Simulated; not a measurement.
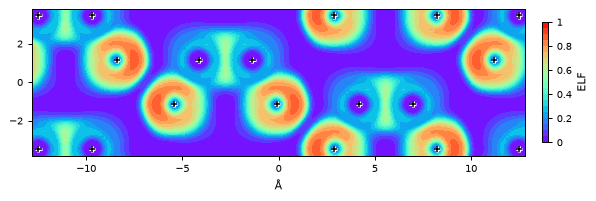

The electron localisation function on a plane through atoms (crosses mark nuclei in the plane).

Level of theory: DFT, PBE, PAW with the program's default frozen-core files, scalar-relativistic.

Candidates:
A. InSe, a = 4.00 Å, b = 4.00 Å, c = 24.95 Å, α = 90.00°, β = 90.00°, γ = 120.00°. Space group R3m; computed pressure about 3 GPa in this cell.
B. Ti, a = 3.28 Å, b = 3.28 Å, c = 3.18 Å, α = 90.00°, β = 90.00°, γ = 90.00°. Space group I4/mmm; changed on purpose from its base cell (zz strain of -3 %, PAW files); computed without spin polarisation.
C. SnO$_{2}$, a = 6.77 Å, b = 6.63 Å, c = 3.19 Å, α = 90.00°, β = 91.61°, γ = 90.00°. Space group C2/m; changed on purpose from its base cell (equal xy, yz and zx shear strains of +2 %, PAW files); computed pressure about 11 GPa in this cell.

Q: Which system is this?

A: Candidate A: InSe on the (110) plane of the conventional cell, which holds In and Se. In–Se (2.64 Å): the ELF is about 0.50 at the midpoint. In–In (2.80 Å): the ELF reaches about 0.55 near the midpoint.

Cost: 3 timed runs behind this took 2 to 65 s of wall time each, on 1 to 2 threads of Arm Neoverse V2 or Intel Xeon 6975P-C (Granite Rapids). Launch command of the longest: `dft run input.yaml --threads 1 --pin off --max-ram 4096MiB --backend cpu --events-out ev --progress --plain --runs-dir out`. The hosts were shared, and the program was a development build.
